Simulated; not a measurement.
Band-structure calculation of GdTiGe (part 2 of 2)

The same run, continued: GdTiGe (P4/nmm, 6 atoms in the cell); DFT r2SCAN, scalar-relativistic, plane waves, PAW, spin-polarised; cutoff 500 eV, 8×8×4 k-mesh, Gaussian smearing of 0.05 eV, collinear spins. The structure derives from an entry of the Crystallography Open Database.

### Log, continued
```
  k-point 44 ↓: bands = ["-46.5702", "-46.5702", "-29.9263", "-29.9263", "-22.0733", "-22.0733", "-21.7598", "-21.7598", "-21.5798", "-21.5798", "-11.1406", "-11.1406", "-11.1397", "-11.1397", "-11.1394", "-11.1394", "-11.1280", "-11.1280", "-11.1207", "-11.1207", "-7.9677", "-7.9677", "-7.7351", "-7.7351", "-7.6827", "-7.6827", "4.6437", "4.6437", "9.3403", "9.3403", "10.7906", "10.7906", "11.2311", "11.2311", "12.0338", "12.0338", "12.1648", "12.1648", "14.1628", "14.1628", "14.6956", "14.6956", "14.7977", "14.7977", "14.9464", "14.9464", "14.9496", "14.9496", "14.9762", "14.9762", "14.9977", "14.9977", "15.0253", "15.0253", "15.0814", "15.0814", "15.2684", "15.2684", "16.1712", "16.1712", "18.5672", "18.5672", "18.7923", "18.7923", "19.2375", "19.2375", "19.9266", "19.9266", "19.9708", "19.9708", "20.7882", "20.7882", "21.2914", "21.2914", "23.4005", "23.4005", "26.2945", "26.2945", "26.9261", "26.9261", "27.2402", "27.2402"]
--- Löwdin populations: 6 sites ---
  site symbol       q [e]    m [muB]
     0     Gd     17.7113     7.7211
     1     Gd     17.7113     7.7211
     2     Ti     11.3938    -1.0916
     3     Ti     11.3938    -1.0916
     4     Ge     14.7181    -0.0468
     5     Ge     14.7181    -0.0468
  spilling = 0.004016 (of n_electrons = 88.000000)
--- Bader charges: 6 sites ---
  site symbol  charge [e]  shift [e]    m [muB]
     0     Gd      1.3027     0.0000     7.5248
     1     Gd      1.3027     0.0000     7.5248
     2     Ti      0.8139     0.0033    -0.9952
     3     Ti      0.8140     0.0033    -0.9952
     4     Ge     -2.1167     0.0033     0.0561
     5     Ge     -2.1167     0.0033     0.0562
  estimated error of the sums over rays = 5.0e-4 e
--- Occupation matrices: 2 shells (Löwdin-built; ε = 2.00e-2, provisional) ---
  Gd0 f_4F: site group C4v (4mm)
  Gd0 f_4F up     Tr n = 6.9938  λ = 0.999 0.999 0.999 0.999 0.999 0.999 0.999  [7× z3 0.14 E(0.57)]
  Gd0 f_4F dn     Tr n = 0.0466  λ = 0.003 0.004 0.004 0.007 0.009 0.009 0.010  [7× z3 0.14 E(0.57)]
  Gd1 f_4F: site group C4v (4mm)
  Gd1 f_4F up     Tr n = 6.9938  λ = 0.999 0.999 0.999 0.999 0.999 0.999 0.999  [7× z3 0.14 E(0.57)]
  Gd1 f_4F dn     Tr n = 0.0466  λ = 0.003 0.004 0.004 0.007 0.009 0.009 0.010  [7× z3 0.14 E(0.57)]
  Tr n, λ and their labels are of the run-group-symmetrised matrices; stabiliser: 16 of 32 elements of G0×{1,Θ} (closed), max defect 2.8e-15 at τ = 4.2e-3
```

### File bader_charges.tsv
```
# site	symbol	x_ang	y_ang	z_ang	partial_charge_e	electrons	volume_ang3	relative_density_drop	shared_charge_e	partial_wave_shift_e	spin_moment_mub
# quadrature_error_electrons = 5.0e-4
0	Gd	2.0247	0.0000	5.0883	1.30275	62.69725	20.38	-	1.30275	0.00000	7.52484
1	Gd	0.0000	2.0247	2.7613	1.30275	62.69725	20.38	-	1.30275	0.00000	7.52484
2	Ti	0.0000	0.0000	0.0000	0.81395	21.18605	14.33	-	0.81395	0.00333	-0.99523
3	Ti	2.0247	2.0247	0.0000	0.81397	21.18603	14.33	-	0.81397	0.00333	-0.99523
4	Ge	2.0247	0.0000	1.8483	-2.11674	34.11674	29.65	-	-2.11674	0.00333	0.05615
5	Ge	0.0000	2.0247	6.0013	-2.11668	34.11668	29.65	-	-2.11668	0.00333	0.05615
```

### File populations.tsv
```
# site	symbol	l	j	q_up	q_dn
# orbitals = lowdin
# n_electrons = 88.000000
# spilling = 0.004016
# projection_atom_Gd: [Kr 4d10] 4f7 5s2 5p6 5d1 6s2
0	Gd	0_5S	-	0.981420	0.984691
0	Gd	0_6S	-	0.277828	0.214855
0	Gd	1_5P	-	2.991664	2.979256
0	Gd	2_5D	-	1.471488	0.769687
0	Gd	3_4F	-	6.993805	0.046626
1	Gd	0_5S	-	0.981420	0.984691
1	Gd	0_6S	-	0.277828	0.214855
1	Gd	1_5P	-	2.991664	2.979256
1	Gd	2_5D	-	1.471488	0.769687
1	Gd	3_4F	-	6.993805	0.046626
2	Ti	0_3S	-	0.955664	0.954742
2	Ti	0_4S	-	0.294597	0.325808
2	Ti	1_3P	-	2.993410	2.995098
2	Ti	2_3D	-	0.907440	1.967069
3	Ti	0_3S	-	0.955664	0.954742
3	Ti	0_4S	-	0.294597	0.325808
3	Ti	1_3P	-	2.993410	2.995098
3	Ti	2_3D	-	0.907440	1.967069
4	Ge	0_4S	-	0.680233	0.689718
4	Ge	1_4P	-	1.657836	1.695277
4	Ge	2_3D	-	4.997595	4.997488
5	Ge	0_4S	-	0.680233	0.689718
5	Ge	1_4P	-	1.657836	1.695277
5	Ge	2_3D	-	4.997595	4.997488
```

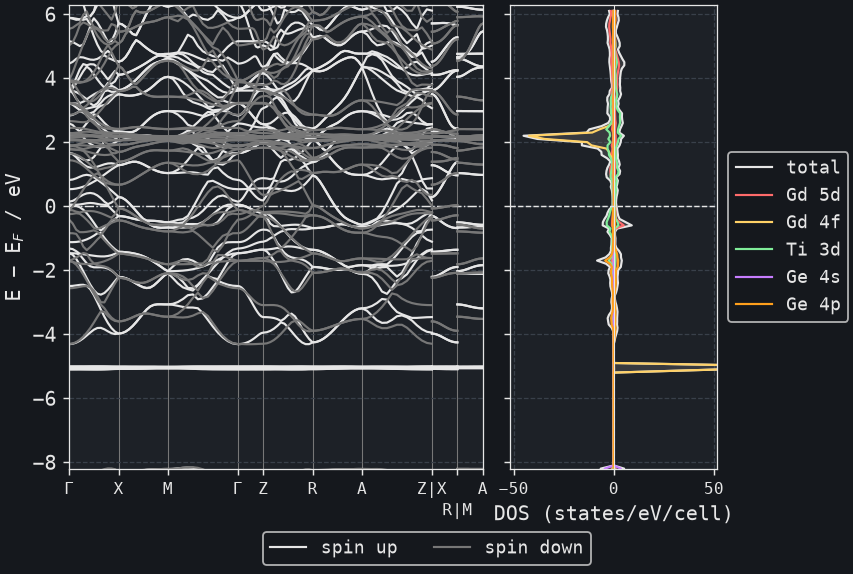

**Figure 1.** Band structure along Γ–X–M–Γ–Z–R–A–Z|X–R|M–A and density of states (projected on Löwdin-orthogonalised atomic shells), with energies from the Fermi level. Bands cross the Fermi level: a metal at this level of theory.

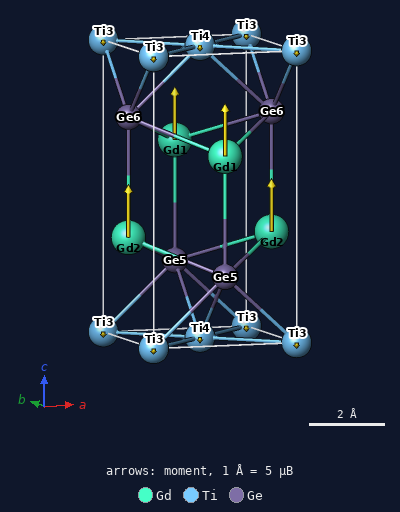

**Figure 2.** Magnetic moments of the sites as yellow arrows (ball-and-stick view of the cell of the calculation, seen slightly off an axis; atoms are numbered from 1 in the order of the input); small moments hardly show. The run is collinear, so the axis drawn is arbitrary. Site moments: Gd1, Gd2 (7.25 μB); Ti3, Ti4 (−0.86 μB). They are counted near the atoms and needn't add up to the moment of the cell.

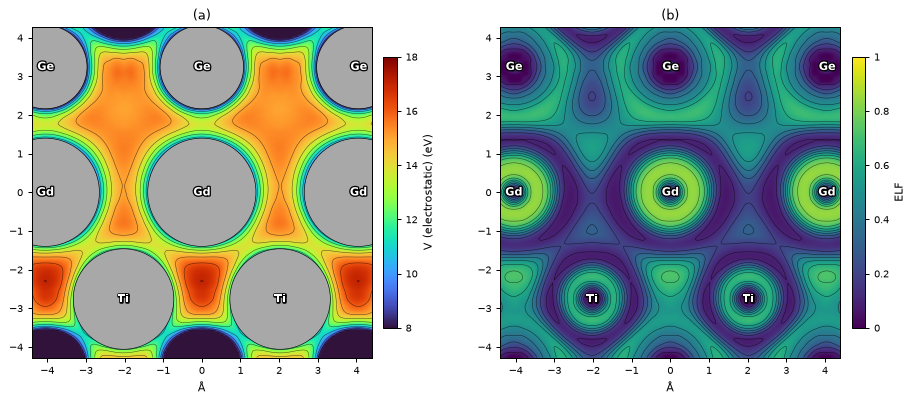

**Figure 3.** (a) electrostatic potential energy of an electron; (b) ELF on the (100) plane of the conventional cell of the magnetic structure. Grey discs, where drawn, cover atomic cores. Atoms in the plane: Gd, Ti and Ge.  The strong features right at Gd and Ti lie inside the PAW spheres (semicore, d or f shells) and say nothing about bonding. Outside the cores the potential energy rises away from the atoms and is highest about 2.1 Å from the nearest atoms; outside the discs it spans about 9 eV, and its zero is arbitrary. The fields are those of the smooth PAW valence density.

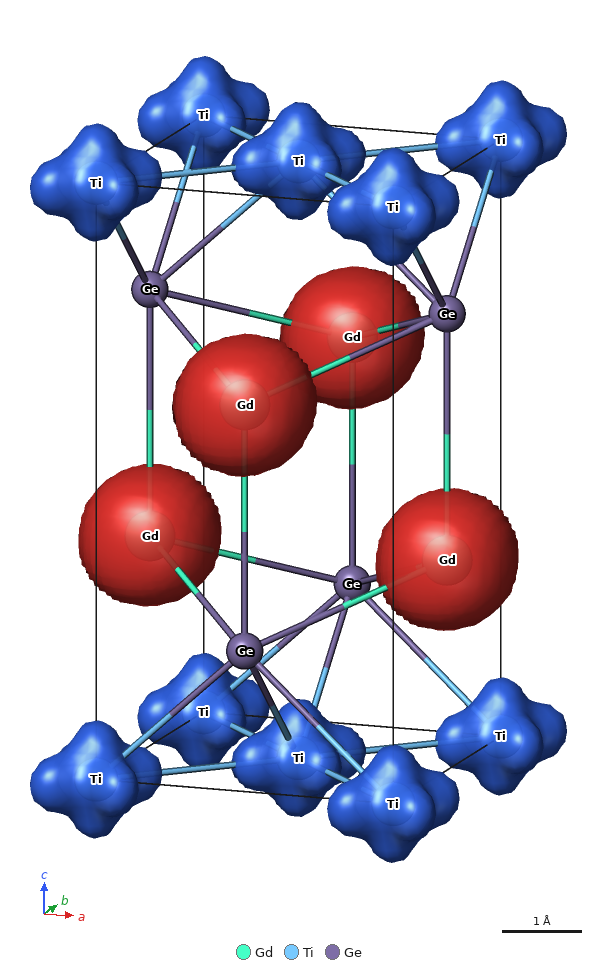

**Figure 4.** Isosurfaces of the magnetisation density (up minus down) at +0.2 (red) and −0.2 e/Å³ (blue), seen slightly off an axis. Sticks mark near contacts. The outline is the cell set on symmetry axes of the magnetic structure. The cell of the calculation (6 atoms) carries 13.2 μB net.

This output came from the following input.

### Input file
```yaml
crystal:
  lattice:
    - [4.0494694204, 0.0, 0.0]
    - [0.0, 4.0494694204, 0.0]
    - [0.0, 0.0, 7.849599946]
  atoms:
    - { symbol: Gd, position: [0.5, 0.0, 0.6482265136], spin: 7.98 }
    - { symbol: Gd, position: [0.0, 0.5, 0.3517734864], spin: 7.98 }
    - { symbol: Ti, position: [0.0, 0.0, 0.0] }
    - { symbol: Ti, position: [0.5, 0.5, 0.0] }
    - { symbol: Ge, position: [0.5, 0.0, 0.2354678262] }
    - { symbol: Ge, position: [0.0, 0.5, 0.7645321738] }
basis:
  ecutwfc: 500
  ecutrho_ratio: 4
kpoints:
  mp_grid: { grid: [8, 8, 4] }
  band_path:
    path:
      - [[0.0, 0.0, 0.0], [0.0, 0.5, 0.0], [0.5, 0.5, 0.0], [0.0, 0.0, 0.0], [0.0, 0.0, 0.5], [0.0, 0.5, 0.5], [0.5, 0.5, 0.5], [0.0, 0.0, 0.5]]
      - [[0.0, 0.5, 0.0], [0.0, 0.5, 0.5]]
      - [[0.5, 0.5, 0.0], [0.5, 0.5, 0.5]]
    npoints: 14
hamiltonian:
  xc: r2scan
scf:
  occupations: { method: gaussian, width: 0.05 }
  n_extra_bands: 38
output:
  forces: true
  stress: true
  eigenvalues: true
  populations: true
  hubbard: { sites: [{ species: Gd, l: f }] }
  dos: { projected: true, de: 0.02, nscf_kmesh: { grid: [12, 12, 6] } }
  bader: true
  write_density: true
  write_potential: true
  elf: true
  volumetric_format: npy
magnetization:
  spin_polarized: true
checkpoint:
  read: start.run
  write: ck
  compress: false
  write_wavefunctions: false
  write_every: 100000
```

Launch command:
```bash
dft run input.yaml --threads 4 --pin off --max-ram 8192MiB --backend cpu --events-out ev --progress --plain --runs-dir out
```

### Results in brief

```csv
quantity,value
outcome,converged
space group (tolerance 0.01 Å),P4/nmm (129)
electrons treated,88
free energy,−32311.7887 eV
Fermi energy,12.863 eV
gap on the k-point mesh,none (metallic)
net moment of the cell,13.17 μB
integrated absolute moment,17.78 μB
pressure,−0.05 GPa
largest force (length of the vector),0.008 eV/Å
hardware,"4 threads of AMD EPYC (Zen 3), 189 GiB of memory available, shared host"
wall time,4.3 min (CPU time 14 min)
peak memory,1.9 GiB
```

### Remarks

Warnings of the run: the state was not tested for a lower one.
